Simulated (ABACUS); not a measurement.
**InAs: 7 runs along one coordinate**

System: InAs (F-43m, 2 atoms in the cell).
Method: Kohn-Sham DFT of a periodic cell, PBE, PseudoDojo NC SR 0.4.1 PBE standard, no spin polarisation (ABACUS 3.10.1).

The 7 runs differ only in the geometry, by an even scaling of the cell at fixed fractional positions. The structure derives from an entry of the Crystallography Open Database.

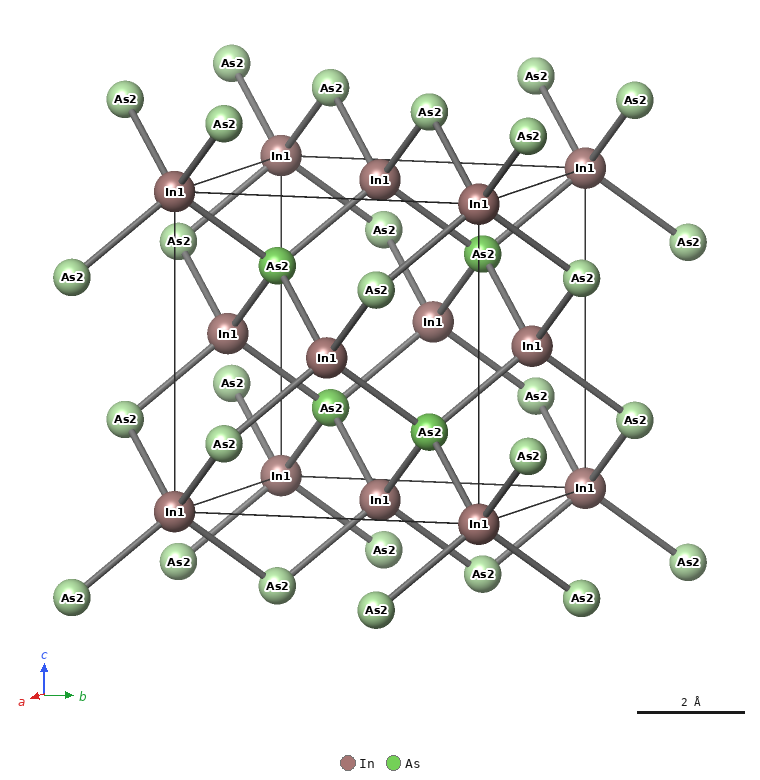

Figure 1. The structure of run 4 (ball-and-stick view of the cell 4 times as large as that of the calculation, set on its symmetry axes, seen slightly off an axis; neighbours outside the cell are drawn fainter; atoms are numbered from 1 in the order of the input).

**Input of run 4**
```
INPUT_PARAMETERS
suffix              InAs
calculation         scf
basis_type          pw
pseudo_dir          ./
symmetry            1
dft_functional      pbe
ecutwfc             84
pseudo_rcut         10
nspin               1
nbands              18
ks_solver           dav
smearing_method     fd
smearing_sigma      0.00367493
scf_thr             1e-08
scf_nmax            100
mixing_type         broyden
mixing_beta         0.7
cal_force           1
cal_stress          1
kpar                4
```

**File STRU of run 4**
```
ATOMIC_SPECIES
In 114.8180 In.upf
As 74.9216 As.upf

LATTICE_CONSTANT
1.8897261246

LATTICE_VECTORS
0.0000000000 3.0180000000 3.0180000000
3.0180000000 0.0000000000 3.0180000000
3.0180000000 3.0180000000 0.0000000000

ATOMIC_POSITIONS
Direct

In
0.0
1
0.0000000000 0.0000000000 0.0000000000 1 1 1

As
0.0
1
0.7500000000 0.7500000000 0.7500000000 1 1 1
```

**File KPT of run 4**
```
K_POINTS
0
Gamma
8 8 8 0 0 0
```

Command:
```bash
OMP_NUM_THREADS=1 mpirun -np 4 abacus > log
```

Run 6 differs from it as follows:
```diff
-0.0000000000 3.0180000000 3.0180000000
-3.0180000000 0.0000000000 3.0180000000
-3.0180000000 3.0180000000 0.0000000000
+0.0000000000 3.0577150807 3.0577150807
+3.0577150807 0.0000000000 3.0577150807
+3.0577150807 3.0577150807 0.0000000000
```

**Results, with one run withheld**

| run | volume per atom (Å³) | free energy per atom, from the lowest run given (meV) | pressure (GPa) | gap on the mesh (eV) |
| --- | --- | --- | --- | --- |
| 1 | 25.840 | 94.32 | 9.17 | 0.15 |
| 2 | 26.389 | 65.90 | 7.40 | 0.00 |
| 3 | 26.939 | 43.27 | 5.80 | 0.00 |
| 4 | 27.489 | 25.86 | 4.35 | 0.00 |
| 5 | 28.039 | 13.15 | 3.05 | 0.00 |
| 6 | 28.588 | ? | ? | ? |
| 7 | 29.138 | 0.00 | 0.84 | 0.00 |

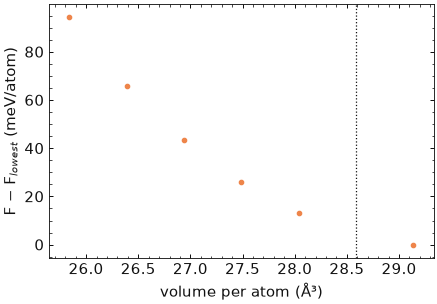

Figure 2. Free energy per atom of the runs given; the dotted line marks run 6.

Estimate the energy of run 6 from the others.

A cubic polynomial in V^(−2/3) (the Birch–Murnaghan form), fitted to the 6 runs given, misses them by at most 0.01 meV per atom. With x = V^(−2/3) − 0.11038 Å⁻², it reads F = 32.238 + 11383 x + 9.837e+05 x² + 2.9339e+06 x³ (meV per atom). At run 6 it gives 4.68 meV per atom, and the run itself gives 4.67. The slope of the fit gives a pressure −dF/dV of 1.90 GPa there, and the run prints 1.89 GPa. The fit has no minimum inside this range. The gap on the mesh lies between 0.00 eV (run 2) and 0.15 eV (run 1); run 6 has 0.00 eV. These are gaps of this functional on this mesh, which can miss the band edges; they aren't the measured gap.

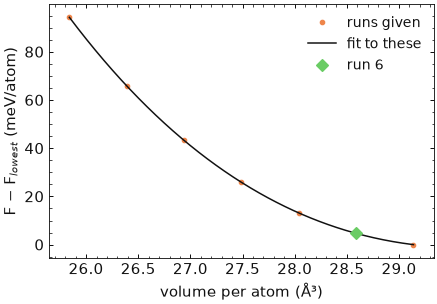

Figure 3. The fit and the withheld run.

**Some lines of the output (run 6)**
```
[...]
                             Volume (A^3) = 57.1769
 E_Fermi        0.5250738541         7.1439962873
 E_Fermi        0.5673417169         7.7190800626
 E_Fermi        0.5620720695         7.6473828313
 E_Fermi        0.5653768149         7.6923461997
 E_Fermi        0.5654502242         7.6933449840
 E_Fermi        0.5655836865         7.6951608321
 E_Fermi        0.5656013497         7.6954011528
 E_KS(sigma->0) -345.0730754015      -4694.9600518436
 E_Fermi        0.5656177007         7.6956236192
 final etot is -4694.9603358 eV
 EFERMI = 7.6956236192 eV
 TOTAL-PRESSURE: 18.880315 KBAR
 !FINAL_ETOT_IS -4694.9603357905853045 eV
```

Time and hardware: 7 timed runs behind this (PBE equation of state; inputs of 2 atoms) took 8.9 to 13 s of wall time each (median 12 s), on 4 MPI ranks of Intel Xeon 6975P-C (Granite Rapids). The hosts were shared with other jobs.
